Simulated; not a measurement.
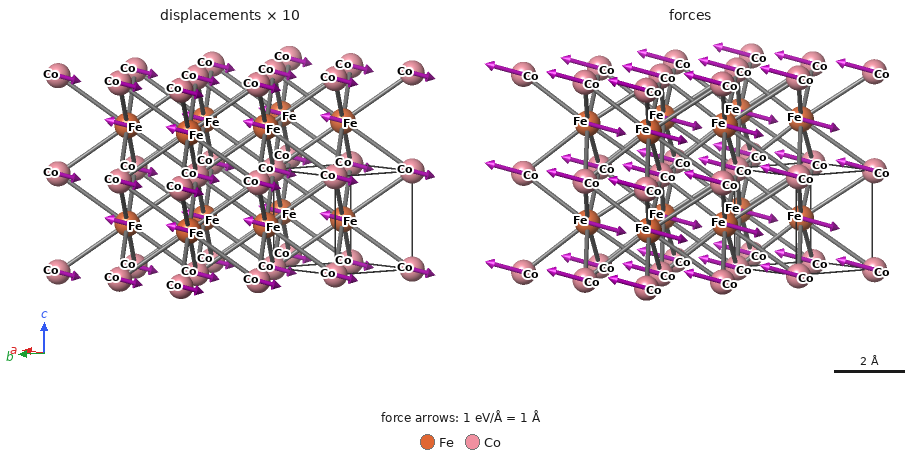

Left: crystalline FeCo (built on the FeCo-type type), with purple arrows for the displacements applied to it (without the part that the change of the cell carries along). Right: the displaced structure with the computed forces. Besides, the cell is strained by +1.6 % along [2 −1 2], +0.2 % roughly along [1 0 −1], −1.1 % roughly along [1 3 0] (volume +0.6 %). Style: ball-and-stick. Shown: the cell of the calculation, repeated 2 × 3 × 2 with one cell outlined, from a free direction.

The calculation used an electronic-structure code, DFT r2SCAN, scalar-relativistic, plane waves, PAW. (plane-wave cutoff 500 eV; k-point mesh 12 × 12 × 12; occupations gaussian; smearing width 0.05 eV; collinear spin)

Where do the forces point?

Answer. Atoms are displaced by 0.07 Å relative to the cell: Co 0.07 Å along [−1 −3 −1], Fe 0.07 Å along [1 3 1]. No relaxation follows. Energy change: +46.8 meV per atom. The pressure goes from 0.0 to 0.5 GPa. The principal stresses (compression positive) are 3.4 GPa along [2 3 1], 1.3 GPa roughly along [2 −1 −3], −3.3 GPa along [1 −1 1]. The largest forces, 1.2 eV/Å, act on Fe and Co; on the Co atom it points roughly along [1 3 1]. The forces point straight back along the displacements (cosine −1.00). The absolute magnetisation per cell goes from 5.35 to 5.33 μB (net moment 4.81 and 4.80 μB). Some distances before and after: Co–Fe 2.458 → 2.331 to 2.585 Å. The space group (tolerance 0.01 Å) goes from Pm-3m (No. 221) to P1 (No. 1).

Cost: of two timed runs behind this (r2SCAN single point; inputs of 2 atoms), the shorter took 6 s of wall time and the longer 98 s, on 4 threads of Arm Neoverse V2. Launch command: `dft run input.yaml --threads 4 --pin off --max-ram 7168MiB --backend cpu --events-out ev --progress --plain --runs-dir out`. The hosts were shared, so the times are rough. The program was a development build.
